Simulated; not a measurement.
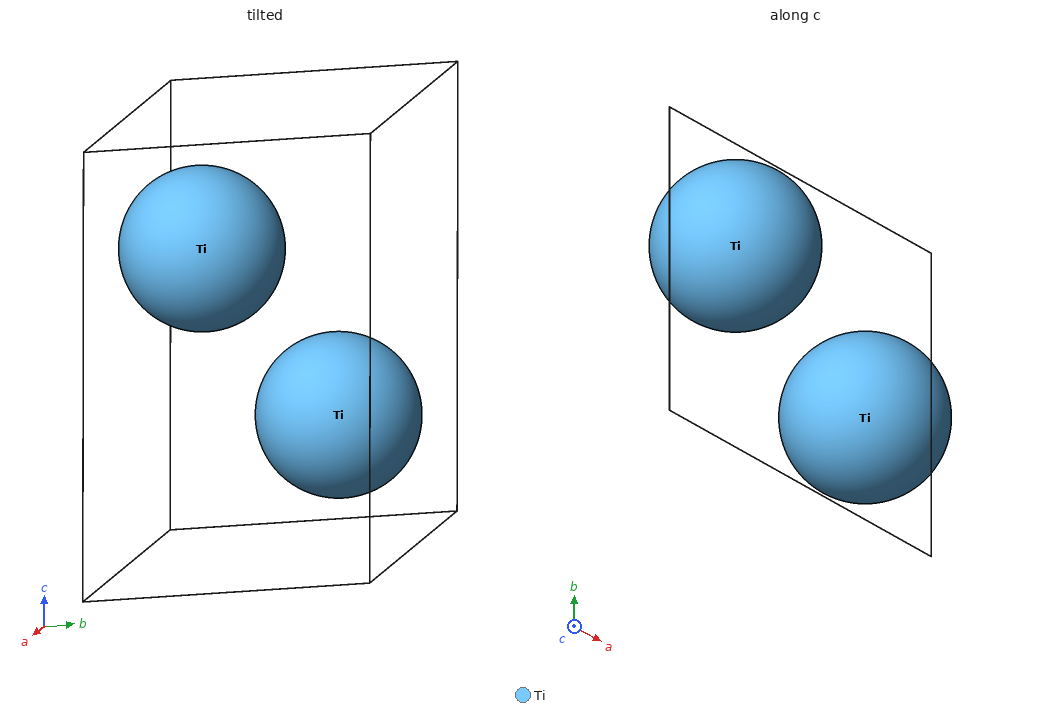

The crystal in a spheres-only representation, seen slightly off an axis and along the c axis. Lines trace the edges of the simulation cell.

Here is the input:
```yaml
crystal:
  lattice:
    - [2.8577514273, 0.0097349929, -0.008318994]
    - [-1.4204449625, 2.5188906464, 0.0216085972]
    - [-0.01321452, 0.03200538, 4.59035874]
  atoms:
    - { symbol: Ti, position: [0.2522910078, 0.6634295886, 0.2685253948] }
    - { symbol: Ti, position: [0.7477089922, 0.3365704114, 0.7314746052] }
basis:
  ecutwfc: 420
kpoints:
  mp_grid: { grid: [14, 14, 8] }
hamiltonian:
  xc: pbe
scf:
  occupations: { method: gaussian, width: 0.1 }
output:
  forces: true
  stress: true
  eigenvalues: true
```
Run as:
```sh
dft run input.yaml --threads 1 --pin off --max-ram 1331MiB --backend cpu --events-out ev --progress --plain --runs-dir out
```

Level of theory and settings: unnamed code, DFT PBE, scalar-relativistic, plane waves, PAW, a cutoff energy of 420 eV, k-point mesh 14×14×8, Gaussian smearing of 0.1 eV, no spin polarisation.

What is the electronic character?

Answer. No gap: in this calculation bands cross the Fermi level.

What is the computed pressure?

Answer. The computed pressure is 6.0 GPa (compressed: it would expand). The stress isn't hydrostatic: its largest component is 8.2 GPa in size.

The cell started as a structure as deposited in the Crystallography Open Database. The cell was then strained or its atoms displaced on purpose. A calculation with the program used it as input.

At this level of theory the cell isn't at rest (compressed, at 6 GPa and force components up to 0.8 eV/Å), so its distances can differ from those at equilibrium, the more so the softer the solid.

Cost: the PBE single point behind this (2 atoms in its input) took 36 s of wall time on one thread (processor not recorded). The program was a development build.
